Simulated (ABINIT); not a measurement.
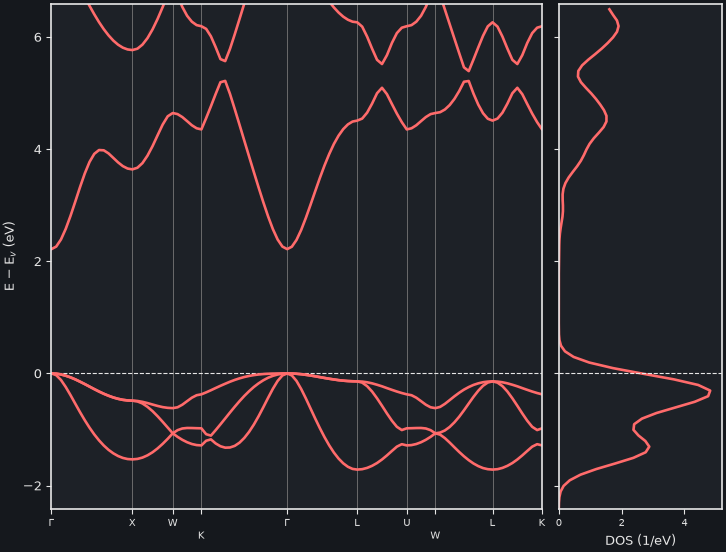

Band structure and density of states. Energies are counted from the top of the valence band. The path runs straight from each named point to the next. The DOS curve is built from the levels of the k mesh with Gaussians 0.55 eV wide, which also blur the band edges; ripples of that width can come from the mesh.

The ABINIT input:

```
# Datasets: ground state, then fixed potential
ndtset 2

# Pseudopotentials
pp_dirpath "./"
pseudos "S.LDA_PW-JTH.xml, Na.LDA_PW-JTH.xml"

# Structure
acell 3*1.0 Angstrom
rprim
     0.0000000000     3.2735000000     3.2735000000
     3.2735000000     0.0000000000     3.2735000000
     3.2735000000     3.2735000000     0.0000000000
ntypat 2
znucl 16 11
natom 3
typat 1 2 2
xred
     0.0000000000     0.0000000000     0.0000000000
     0.7500000000     0.7500000000     0.7500000000
     0.2500000000     0.2500000000     0.2500000000

# Plane-wave basis
ecut 40.0
pawecutdg 62.0

# Exchange and correlation
ixc 7

# Bands and occupations
occopt 3
tsmear 0.00183747

# SCF cycle
nstep 100

# Output
iomode 3
prtwf 0
prteig 0
prtebands 0
prtden1 1

# Dataset 1
kptopt1 1
ngkpt1 7 7 7
nshiftk1 1
shiftk1 0.0 0.0 0.0
nband1 16
tolvrs1 1.0e-9

# Dataset 2: bands along G-X-W-K-G-L-U-W-L-K
iscf2 -2
getden2 1
nband2 22
nbdbuf2 4
tolwfr2 1.0e-11
kptopt2 -9
ndivsm2 6
prteig2 1
kptbounds2
     0.0000000000     0.0000000000     0.0000000000
     0.5000000000     0.0000000000     0.5000000000
     0.5000000000     0.2500000000     0.7500000000
     0.3750000000     0.3750000000     0.7500000000
     0.0000000000     0.0000000000     0.0000000000
     0.5000000000     0.5000000000     0.5000000000
     0.6250000000     0.2500000000     0.6250000000
     0.5000000000     0.2500000000     0.7500000000
     0.5000000000     0.5000000000     0.5000000000
     0.3750000000     0.3750000000     0.7500000000
```

System: antifluorite-type Na2S, space group Fm-3m (No. 225), 3 atoms in the primitive cell.

ABINIT 10.8.3 (patched build); LDA, JTH PAW LDA v2.0, no spin polarisation, no spin-orbit coupling, 7×7×7 k mesh, 1088 eV cutoff.

Is there a gap? Give its size, its kind and where the band edges lie.

A semiconductor. The gap along this path is 2.22 eV and direct: both edges lie at Γ.

What are the direct gaps at X, K and Γ?

The direct gaps are 4.12 eV at X, 4.72 eV at K and 2.22 eV at Γ.

LDA, GGA and most meta-GGA functionals understate gaps.

Cost: the LDA band structure behind this (3 atoms in its input) needed 55 s (wall time) on 4 MPI ranks of Intel Xeon 6975P-C (Granite Rapids). Launch command: `mpirun --bind-to none -np 4 abinit run.abi > log 2>&1`. The host was shared, so the time is rough.
